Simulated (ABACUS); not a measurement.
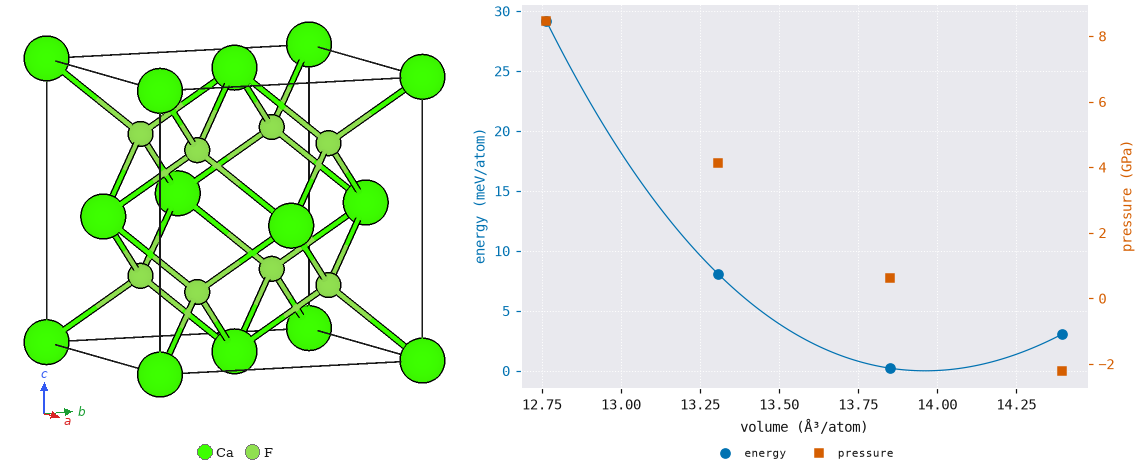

The picture above shows the energy and pressure against volume for CaF₂, space group Fm-3m (No. 225). The conventional cell is drawn beside the plot.

Structure:
```
CELL_PARAMETERS angstrom
0.00000 2.73100 2.73100
2.73100 0.00000 2.73100
2.73100 2.73100 0.00000
ATOMIC_POSITIONS crystal
Ca 0.00000 0.00000 0.00000
F 0.75000 0.75000 0.75000
F 0.25000 0.25000 0.25000
```

Method: DFT in plane waves or numerical atomic orbitals with pseudopotentials, no spin polarisation; energies at scaled volumes of the given cell, shape and fractions fixed, counted from the fit's minimum, third-order Birch-Murnaghan fit (ABACUS 3.10.1). Level: B86bPBE.

- k mesh: 6×6×6
- occupations: Fermi–Dirac
- smearing width: 0.05 eV
- potentials: PseudoDojo NC SR 0.5 PBE stringent
- wave cutoff: 1143 eV
- density cutoff: 4572 eV
- program settings: basis pw

What equilibrium volume and bulk modulus follow from the curve?

Answer. A third-order Birch–Murnaghan fit gives V0 = 13.96 Å³/atom, B0 = 77.2 GPa and B′ = 4.5.

Read off the course of the pressure.

Answer. It falls from 8.45 GPa at volume 12.76 Å³/atom to −2.21 GPa at 14.39 Å³/atom, and changes sign near 13.97 Å³/atom.

The computed values:

```
volume (Å³/atom)  energy (meV/atom)  pressure (GPa)
           12.76              29.14            8.45
           13.31               8.06            4.12
           13.85               0.22            0.63
           14.39               3.05           -2.21
```

Run times: 5 timed runs behind this (B86bPBE equation of state; inputs of 3 atoms) needed 5.4 to 23 s of wall time each (median 5.8 s), on 4 MPI ranks of Intel Xeon Platinum 8375C (Ice Lake). Launch command: `OMP_NUM_THREADS=1 mpirun -np 4 abacus > log`. The hosts were shared with other jobs.
